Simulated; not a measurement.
**SmPd$_{3}$: density, localisation and related maps**

The calculation's input:

```
crystal:
  lattice:
    - [4.1814321848, 0.0, 0.0]
    - [0.0, 4.1814321848, 0.0]
    - [0.0, 0.0, 4.1814321848]
  atoms:
    - { symbol: Sm, position: [0.0, 0.0, 0.0], spin: 5.0 }
    - { symbol: Pd, position: [0.5, 0.5, 0.0] }
    - { symbol: Pd, position: [0.5, 0.0, 0.5] }
    - { symbol: Pd, position: [0.0, 0.5, 0.5] }
hamiltonian:
  xc: pbe
  pseudopotentials: { kind: paw }
magnetization:
  spin_polarized: true
kpoints:
  mp_grid: { grid: [7, 7, 7] }
scf:
  occupations: { method: fermi_dirac, width: 0.05 }
output:
  forces: true
  stress: true
  eigenvalues: true
  write_density: true
  write_potential: true
  elf: true
  volumetric_format: npy
```

Run with:

```sh
dft run input.yaml --threads 2 --pin off --max-ram 5120MiB --backend cpu --events-out ev --progress --plain --runs-dir out
```

Below, planes, directions and counts refer to the conventional cell (a = 4.18 Å, b = 4.18 Å, c = 4.18 Å, α = 90.00°, β = 90.00°, γ = 90.00°).

Space group Pm-3m; the SCF solution may not be the lowest one; no Hubbard U on the f states and no spin–orbit coupling; the program warned that a lower state may break the symmetry; spin-polarised.

All numbers below come from Kohn-Sham DFT of a periodic cell, PBE, built-in PAW.

Core electrons are frozen (PAW), and the valence fields are smoothed inside the atomic spheres.

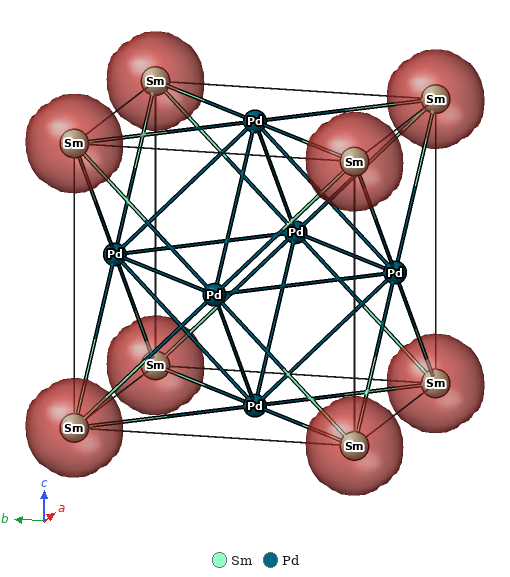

Figure 1. Isosurfaces of the spin density at +0.8 (red) and −0.8 e/Å³ (blue), seen at an oblique angle. Sticks mark near contacts.

Q: Where is the spin, and how is it ordered?

A: The largest spin moments sit on Sm: +5.3 μB in one cell of 4 atoms, with smaller moments on Pd (up to −0.07 μB): parallel main moments, as the calculation's own cell holds one site of this kind. The cell of the calculation (4 atoms) carries 5.3 μB of net spin moment. Only one sign reaches the isovalue.

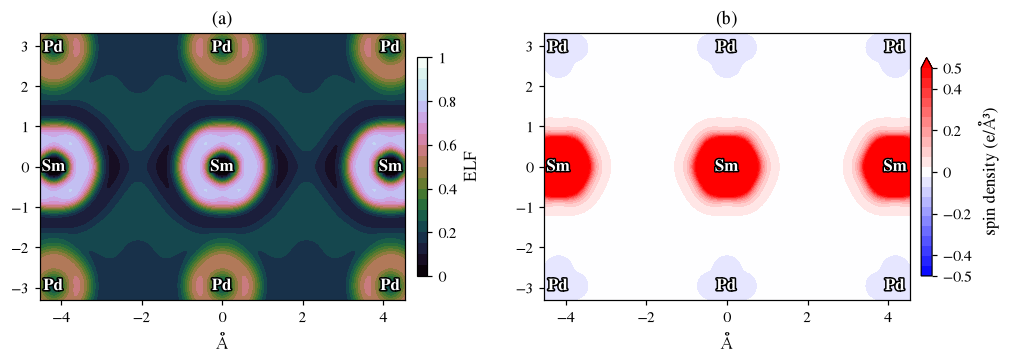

Figure 2. (a) ELF; (b) magnetisation density (up minus down) on the (110) plane of the conventional cell.

Q: What does the map show?

A:
- The section cuts through Sm and Pd sites.
- Sm–Pd (2.96 Å): the ELF is about 0.15 at the midpoint (no localised pair shows between them).
- The features right at Sm and Pd lie inside the PAW spheres, where the map follows smoothed inner orbitals and isn't to be read closely.

Timing: the PBE single point behind this (4 atoms in its input) needed 35 s (wall time) on 2 threads of Arm Neoverse V1, with a peak memory of 0.49 GiB. The host was shared, and the program was a development build.
